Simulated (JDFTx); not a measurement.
Run report: Sb, geometry relaxation (part 2 of 2)

Continued. System: Sb (2 atoms in the cell). Method: Kohn-Sham DFT of a periodic cell, PBEsol, PseudoDojo-SR-PBEsol-0.4.1-standard, no spin polarisation (JDFTx 1.7.0 (patched build)); cutoff 1088.45 eV, 6×6×6 k-mesh, fermi-dirac of 0.05 eV. The structure derives from an entry of the Crystallography Open Database.

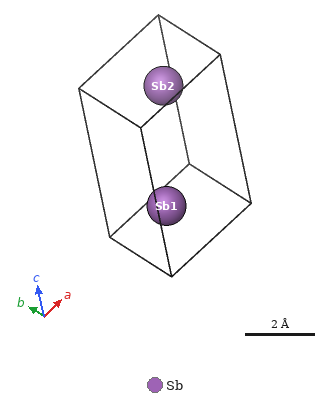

Figure 1. The geometry at step 4 of the log (ball-and-stick view of the reduced cell, seen slightly off an axis; atoms are numbered from 1 in the order of the input).

### Output, continued
```
# Energy components:
   Eewald =     -107.9137035274591057
       EH =       44.2340983908202645
     Eloc =     -140.8881944737435106
      Enl =      -38.3125116890419477
      Exc =      -45.0138512595348459
 Exc_core =       20.8894650772505699
       KE =      106.3276714192165002
-------------------------------------
     Etot =     -160.6770260624920468
       TS =        0.0001026192864960
-------------------------------------
        F =     -160.6771286817785551

LatticeMinimize: Iter:   3  F: -160.677128681778555  |grad|_K:  4.236e-04  alpha:  1.000e+00  linmin: -5.035e-01

#--- Lowdin population analysis ---
# oxidation-state Sb +0.034 +0.034

-------- Electronic minimization -----------
Will mix electronic density at each iteration.
	FillingsUpdate:  mu: +0.382349026  nElectrons: 30.000000
	FillingsUpdate:  mu: +0.383397966  nElectrons: 30.000000
SCF: Cycle:  0   F: -160.677136109543142   dF: -1.608e-05   |Residual|: 3.057e-04   |deigs|: 5.672e-06
	FillingsUpdate:  mu: +0.383380557  nElectrons: 30.000000
SCF: Cycle:  1   F: -160.677136306701726   dF: -1.972e-07   |Residual|: 1.648e-04   |deigs|: 3.691e-05
	FillingsUpdate:  mu: +0.383364737  nElectrons: 30.000000
SCF: Cycle:  2   F: -160.677136364658622   dF: -5.796e-08   |Residual|: 5.273e-05   |deigs|: 3.538e-05
	FillingsUpdate:  mu: +0.383363653  nElectrons: 30.000000
SCF: Cycle:  3   F: -160.677136372092860   dF: -7.434e-09   |Residual|: 1.464e-05   |deigs|: 1.141e-06
	FillingsUpdate:  mu: +0.383362440  nElectrons: 30.000000
SCF: Cycle:  4   F: -160.677136374899050   dF: -2.806e-09   |Residual|: 6.499e-06   |deigs|: 1.700e-06
	FillingsUpdate:  mu: +0.383362835  nElectrons: 30.000000
SCF: Cycle:  5   F: -160.677136375795925   dF: -8.969e-10   |Residual|: 1.763e-06   |deigs|: 1.835e-06
	FillingsUpdate:  mu: +0.383362738  nElectrons: 30.000000
SCF: Cycle:  6   F: -160.677136376208949   dF: -4.130e-10   |Residual|: 1.100e-06   |deigs|: 4.701e-07
SCF: Converged (|Delta E|<1.000000e-09 for 2 iters).

Setting wave functions to eigenvectors of Hamiltonian
# Lattice vectors:
R =
[      4.07617     -4.07617            0  ]
[      2.35338      2.35338     -4.70675  ]
[      7.06258      7.06258      7.06258  ]
unit cell volume = 406.498

# Strain tensor in Cartesian coordinates:
[   0.00130652            0            0  ]
[            0   0.00130652 -2.58983e-14  ]
[            0 -2.60528e-14  -0.00549285  ]

# Stress tensor in Cartesian coordinates [Eh/a0^3]:
[ -2.86553e-06            0            0  ]
[            0 -2.86553e-06            0  ]
[            0            0  1.02178e-06  ]

# Ionic positions in cartesian coordinates:
ion Sb  -0.000000000000000   0.000000000026263  16.232235025949915 1
ion Sb   0.000000000000000  -0.000000000026815   4.955513410182633 1

# Forces in Cartesian coordinates:
force Sb   0.000000000000000   0.000000000000000  -0.000266972006998 1
force Sb   0.000000000000000   0.000000000000000   0.000266972006997 1

# Energy components:
   Eewald =     -107.9976086583410648
       EH =       44.1819654175343572
     Eloc =     -140.7531823846810823
      Enl =      -38.3123048795568764
      Exc =      -45.0149156687416152
 Exc_core =       20.8894650990456157
       KE =      106.3295458473699426
-------------------------------------
     Etot =     -160.6770352273707090
       TS =        0.0001011488382473
-------------------------------------
        F =     -160.6771363762089493

LatticeMinimize: Iter:   4  F: -160.677136376208949  |grad|_K:  4.416e-04  alpha:  1.000e+00  linmin: -5.379e-01

#--- Lowdin population analysis ---
# oxidation-state Sb +0.034 +0.034

-------- Electronic minimization -----------
Will mix electronic density at each iteration.
	FillingsUpdate:  mu: +0.383362738  nElectrons: 30.000000
	FillingsUpdate:  mu: +0.383181490  nElectrons: 30.000000
SCF: Cycle:  0   F: -160.677138051953960   dF: -1.047e-05   |Residual|: 5.310e-04   |deigs|: 8.312e-06
	FillingsUpdate:  mu: +0.383161863  nElectrons: 30.000000
SCF: Cycle:  1   F: -160.677138725025998   dF: -6.731e-07   |Residual|: 2.436e-04   |deigs|: 1.676e-05
	FillingsUpdate:  mu: +0.383149685  nElectrons: 30.000000
SCF: Cycle:  2   F: -160.677138853195856   dF: -1.282e-07   |Residual|: 1.105e-04   |deigs|: 1.049e-05
	FillingsUpdate:  mu: +0.383146796  nElectrons: 30.000000
SCF: Cycle:  3   F: -160.677138867752149   dF: -1.456e-08   |Residual|: 2.935e-05   |deigs|: 3.641e-06
	FillingsUpdate:  mu: +0.383145563  nElectrons: 30.000000
SCF: Cycle:  4   F: -160.677138872771877   dF: -5.020e-09   |Residual|: 1.164e-05   |deigs|: 1.189e-06
	FillingsUpdate:  mu: +0.383145573  nElectrons: 30.000000
SCF: Cycle:  5   F: -160.677138874076661   dF: -1.305e-09   |Residual|: 4.397e-06   |deigs|: 1.079e-06
	FillingsUpdate:  mu: +0.383145542  nElectrons: 30.000000
SCF: Cycle:  6   F: -160.677138874652741   dF: -5.761e-10   |Residual|: 9.224e-07   |deigs|: 4.555e-07
	FillingsUpdate:  mu: +0.383145588  nElectrons: 30.000000
SCF: Cycle:  7   F: -160.677138874827023   dF: -1.743e-10   |Residual|: 8.505e-07   |deigs|: 5.421e-07
SCF: Converged (|Delta E|<1.000000e-09 for 2 iters).

Setting wave functions to eigenvectors of Hamiltonian
# Lattice vectors:
R =
[      4.08009     -4.08009            0  ]
[      2.35564      2.35564     -4.71128  ]
[      7.04794      7.04794      7.04794  ]
unit cell volume = 406.436

# Strain tensor in Cartesian coordinates:
[   0.00227028            0            0  ]
[            0   0.00227028 -3.56321e-14  ]
[            0 -3.56949e-14  -0.00755411  ]

# Stress tensor in Cartesian coordinates [Eh/a0^3]:
[  5.45387e-07            0            0  ]
[            0  5.45387e-07            0  ]
[            0            0  7.12201e-07  ]

# Ionic positions in cartesian coordinates:
ion Sb  -0.000000000000000   0.000000000026130  16.195007086776606 1
ion Sb  -0.000000000000000  -0.000000000026889   4.948826709353924 1

# Forces in Cartesian coordinates:
force Sb  -0.000000000000000  -0.000000000000001   0.000023694406295 1
force Sb   0.000000000000000   0.000000000000000  -0.000023694406295 1

# Energy components:
   Eewald =     -108.0193415869423319
       EH =       44.1624245176507202
     Eloc =     -140.7112458881541670
      Enl =      -38.3131922805401715
      Exc =      -45.0145725086111170
 Exc_core =       20.8894650485665956
       KE =      106.3294247899939649
-------------------------------------
     Etot =     -160.6770379080365103
       TS =        0.0001009667905180
-------------------------------------
        F =     -160.6771388748270226

LatticeMinimize: Iter:   5  F: -160.677138874827023  |grad|_K:  6.659e-05  alpha:  1.000e+00  linmin: -1.256e-03

#--- Lowdin population analysis ---
# oxidation-state Sb +0.034 +0.034

-------- Electronic minimization -----------
Will mix electronic density at each iteration.
	FillingsUpdate:  mu: +0.383145588  nElectrons: 30.000000
	FillingsUpdate:  mu: +0.383269782  nElectrons: 30.000000
SCF: Cycle:  0   F: -160.677138878962467   dF: -2.033e-08   |Residual|: 1.823e-05   |deigs|: 3.252e-07
	FillingsUpdate:  mu: +0.383270032  nElectrons: 30.000000
SCF: Cycle:  1   F: -160.677138897007865   dF: -1.805e-08   |Residual|: 1.916e-05   |deigs|: 1.213e-06
	FillingsUpdate:  mu: +0.383270044  nElectrons: 30.000000
SCF: Cycle:  2   F: -160.677138897608756   dF: -6.009e-10   |Residual|: 1.553e-05   |deigs|: 7.027e-07
	FillingsUpdate:  mu: +0.383269909  nElectrons: 30.000000
SCF: Cycle:  3   F: -160.677138898121285   dF: -5.125e-10   |Residual|: 4.860e-06   |deigs|: 3.624e-06
SCF: Converged (|Delta E|<1.000000e-09 for 2 iters).

Setting wave functions to eigenvectors of Hamiltonian
# Lattice vectors:
R =
[      4.07972     -4.07972            0  ]
[      2.35543      2.35543     -4.71085  ]
[      7.04797      7.04797      7.04797  ]
unit cell volume = 406.364

# Strain tensor in Cartesian coordinates:
[   0.00217896            0            0  ]
[            0   0.00217896 -3.56221e-14  ]
[            0 -3.56852e-14  -0.00755092  ]

# Stress tensor in Cartesian coordinates [Eh/a0^3]:
[  5.13756e-08            0            0  ]
[            0  5.13756e-08            0  ]
[            0            0  4.00972e-07  ]

# Ionic positions in cartesian coordinates:
ion Sb   0.000000000000000   0.000000000026127  16.195275691140026 1
ion Sb  -0.000000000000000  -0.000000000026887   4.948625989737807 1

# Forces in Cartesian coordinates:
force Sb  -0.000000000000000   0.000000000000001  -0.000023103475942 1
force Sb  -0.000000000000000   0.000000000000000   0.000023103475942 1

# Energy components:
   Eewald =     -108.0249257516531145
       EH =       44.1595908323994664
     Eloc =     -140.7029957925901442
      Enl =      -38.3130860664005368
      Exc =      -45.0147067365463229
 Exc_core =       20.8894650525109213
       KE =      106.3296205528451281
-------------------------------------
     Etot =     -160.6770379094346026
       TS =        0.0001009886866926
-------------------------------------
        F =     -160.6771388981212851

LatticeMinimize: Iter:   6  F: -160.677138898121285  |grad|_K:  3.958e-05  alpha:  1.000e+00  linmin:  1.199e-01

#--- Lowdin population analysis ---
# oxidation-state Sb +0.034 +0.034

-------- Electronic minimization -----------
Will mix electronic density at each iteration.
	FillingsUpdate:  mu: +0.383269909  nElectrons: 30.000000
	FillingsUpdate:  mu: +0.383332782  nElectrons: 30.000000
SCF: Cycle:  0   F: -160.677138898453848   dF: -1.141e-08   |Residual|: 1.492e-05   |deigs|: 1.214e-07
	FillingsUpdate:  mu: +0.383331832  nElectrons: 30.000000
SCF: Cycle:  1   F: -160.677138911613156   dF: -1.316e-08   |Residual|: 1.507e-05   |deigs|: 1.821e-06
	FillingsUpdate:  mu: +0.383331394  nElectrons: 30.000000
SCF: Cycle:  2   F: -160.677138912018762   dF: -4.056e-10   |Residual|: 1.072e-05   |deigs|: 7.709e-07
	FillingsUpdate:  mu: +0.383329892  nElectrons: 30.000000
SCF: Cycle:  3   F: -160.677138912204612   dF: -1.858e-10   |Residual|: 7.313e-06   |deigs|: 2.737e-06
SCF: Converged (|Delta E|<1.000000e-09 for 2 iters).

Setting wave functions to eigenvectors of Hamiltonian
# Lattice vectors:
R =
[      4.07972     -4.07972            0  ]
[      2.35543      2.35543     -4.71086  ]
[      7.04713      7.04713      7.04713  ]
unit cell volume = 406.316

# Strain tensor in Cartesian coordinates:
[   0.00218012            0            0  ]
[            0   0.00218012 -3.61695e-14  ]
[            0 -3.61187e-14  -0.00766853  ]

# Stress tensor in Cartesian coordinates [Eh/a0^3]:
[   -6.244e-09            0            0  ]
[            0   -6.244e-09            0  ]
[            0            0  2.01169e-07  ]

# Ionic positions in cartesian coordinates:
ion Sb  -0.000000000000000   0.000000000026118  16.193220948131838 1
ion Sb  -0.000000000000000  -0.000000000026889   4.948175095209741 1

# Forces in Cartesian coordinates:
force Sb  -0.000000000000000  -0.000000000000000   0.000041642616572 1
force Sb  -0.000000000000000  -0.000000000000000  -0.000041642616572 1

# Energy components:
   Eewald =     -108.0297276001911939
       EH =       44.1565804457488085
     Eloc =     -140.6952396257844669
      Enl =      -38.3130837318901527
      Exc =      -45.0147630080940644
 Exc_core =       20.8894650522551437
       KE =      106.3297305625876277
-------------------------------------
     Etot =     -160.6770379053682802
       TS =        0.0001010068363187
-------------------------------------
        F =     -160.6771389122046116

LatticeMinimize: Iter:   7  F: -160.677138912204612  |grad|_K:  5.992e-05  alpha:  1.000e+00  linmin:  7.031e-02
LatticeMinimize: Converged (|Delta F|<1.000000e-06 for 2 iters).

#--- Lowdin population analysis ---
# oxidation-state Sb +0.034 +0.034

Dumping 'run.eigStats' ...
	eMin: -0.697314 at state 0 ( [ +0.000000 +0.000000 +0.000000 ] spin 0 )
	HOMO: +0.374178 at state 3 ( [ +0.000000 +0.000000 +0.500000 ] spin 0 )
	mu  : +0.383330
	LUMO: +0.384124 at state 14 ( [ +0.166667 +0.166667 +0.333333 ] spin 0 )
	eMax: +0.786214 at state 23 ( [ +0.166667 +0.500000 -0.333333 ] spin 0 )
	HOMO-LUMO gap: +0.009946
	Optical gap  : +0.015112 at state 3 ( [ +0.000000 +0.000000 +0.500000 ] spin 0 )
Done!
```

### Trajectory as extended XYZ (Å, eV, eV/Å), 8 frames, from step=0 to step=7
```
2
Lattice="2.1542 1.2437 3.7580 -2.1542 1.2437 3.7580 0.0000 -2.4875 3.7580" Properties=species:S:1:pos:R:3:forces:R:3 step=0 energy=-4372.24707
Sb    0.0000    0.0000    8.6416    0.0000   0.0000  -0.0372
Sb    0.0000    0.0000    2.6324    0.0000   0.0000   0.0372
2
Lattice="2.1544 1.2439 3.7575 -2.1544 1.2439 3.7575 0.0000 -2.4877 3.7575" Properties=species:S:1:pos:R:3:forces:R:3 step=1 energy=-4372.24716
Sb    0.0000    0.0000    8.6393    0.0000   0.0000  -0.0251
Sb    0.0000    0.0000    2.6332    0.0000   0.0000   0.0251
2
Lattice="2.1550 1.2442 3.7543 -2.1550 1.2442 3.7543 0.0000 -2.4884 3.7543" Properties=species:S:1:pos:R:3:forces:R:3 step=2 energy=-4372.24732
Sb    0.0000    0.0000    8.6296    0.0000   0.0000  -0.0053
Sb    0.0000    0.0000    2.6332    0.0000   0.0000   0.0053
2
Lattice="2.1554 1.2444 3.7509 -2.1554 1.2444 3.7509 0.0000 -2.4888 3.7509" Properties=species:S:1:pos:R:3:forces:R:3 step=3 energy=-4372.24741
Sb    0.0000    0.0000    8.6212    0.0000   0.0000  -0.0029
Sb    0.0000    0.0000    2.6314    0.0000   0.0000   0.0029
2
Lattice="2.1570 1.2454 3.7374 -2.1570 1.2454 3.7374 0.0000 -2.4907 3.7374" Properties=species:S:1:pos:R:3:forces:R:3 step=4 energy=-4372.24762
Sb    0.0000    0.0000    8.5897    0.0000   0.0000  -0.0137
Sb    0.0000    0.0000    2.6223    0.0000   0.0000   0.0137
2
Lattice="2.1591 1.2466 3.7296 -2.1591 1.2466 3.7296 0.0000 -2.4931 3.7296" Properties=species:S:1:pos:R:3:forces:R:3 step=5 energy=-4372.24769
Sb    0.0000    0.0000    8.5700    0.0000   0.0000   0.0012
Sb    0.0000    0.0000    2.6188    0.0000   0.0000  -0.0012
2
Lattice="2.1589 1.2464 3.7296 -2.1589 1.2464 3.7296 0.0000 -2.4929 3.7296" Properties=species:S:1:pos:R:3:forces:R:3 step=6 energy=-4372.24769
Sb    0.0000    0.0000    8.5702    0.0000   0.0000  -0.0012
Sb    0.0000    0.0000    2.6187    0.0000   0.0000   0.0012
2
Lattice="2.1589 1.2464 3.7292 -2.1589 1.2464 3.7292 0.0000 -2.4929 3.7292" Properties=species:S:1:pos:R:3:forces:R:3 step=7 energy=-4372.24769
Sb    0.0000    0.0000    8.5691    0.0000   0.0000   0.0021
Sb    0.0000    0.0000    2.6185    0.0000   0.0000  -0.0021
```

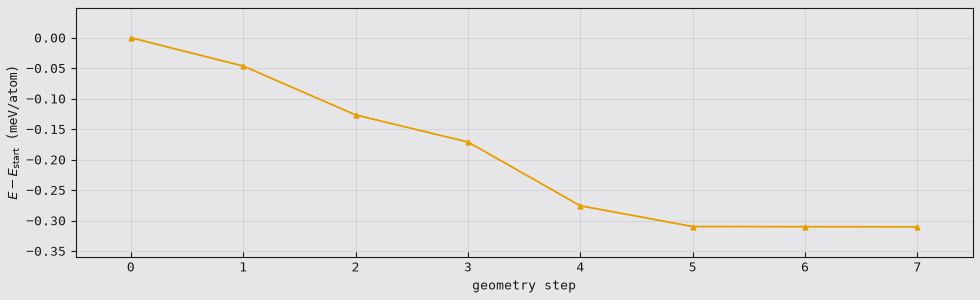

Figure 2. Progress of the relaxation, step by step (steps are counted from 0).

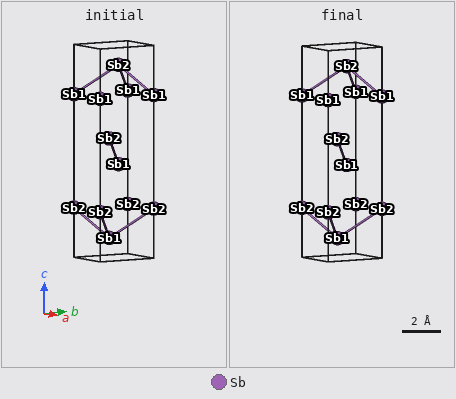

Figure 3. Before (left) and after (right) the relaxation, at one scale (ball-and-stick view of the cell 3 times as large as that of the calculation, set on its symmetry axes, seen at an oblique angle). The largest moves relative to the cell, 0.006 Å, are those of Sb1 and Sb2. The drawn cell changes as follows: a = b 4.308 → 4.318 Å (+0.2 %), c 11.274 → 11.188 Å (−0.8 %); the volume changes by −0.3 %. Among the contacts that change: Sb1–Sb2 2.908 → 2.913 Å. The space group stays R-3m (No. 166). After 7 geometry steps the energy has fallen by 0.3 meV per atom. The largest force component goes from 0.037 to 0.0021 eV/Å. (Atoms are counted from 1 in the order of the input.)

The run was set up as follows.

### The input
```
lattice \
    4.0708480177    -4.0708480177     0.0000000000 \
    2.3503051989     2.3503051989    -4.7006103977 \
    7.1015907763     7.1015907763     7.1015907763
coords-type Cartesian
ion Sb     0.0000000000     0.0000000000    16.3303210379 1
ion Sb     0.0000000000     0.0000000000     4.9744512911 1

ion-species pseudo/Sb.upf
elec-cutoff 40 320
elec-ex-corr gga-PBEsol
kpoint-folding 6 6 6
elec-smearing Fermi 0.0018374661
elec-n-bands 22
electronic-SCF nIterations 100 energyDiffThreshold 1e-09
electronic-minimize nIterations 30 energyDiffThreshold 1e-7
forces-output-coords Cartesian
lattice-minimize nIterations 40 energyDiffThreshold 1e-6

dump-name run.$VAR
dump End Ecomponents EigStats BandEigs Kpoints Forces Stress
```

Launched with:
```bash
jdftx -c 1 -i Sb.in -o Sb.out
```

### Summary

```csv
quantity,value
outcome,converged
space group (tolerance 0.01 Å),R-3m (166)
electrons treated,30
free energy,−4372.2477 eV
Fermi energy,10.431 eV
gap on the k-point mesh,none (metallic)
pressure,0.00 GPa
final volume,60.21 Å³
largest force (length of the vector) at the end,0.002 eV/Å
final cell,"a = 4.486 Å, b = 4.486 Å, c = 4.486 Å, α = 57.54°, β = 57.54°, γ = 57.54°"
hardware,"1 thread of Intel Xeon (Granite Rapids), 32 GiB of memory available, shared host"
```
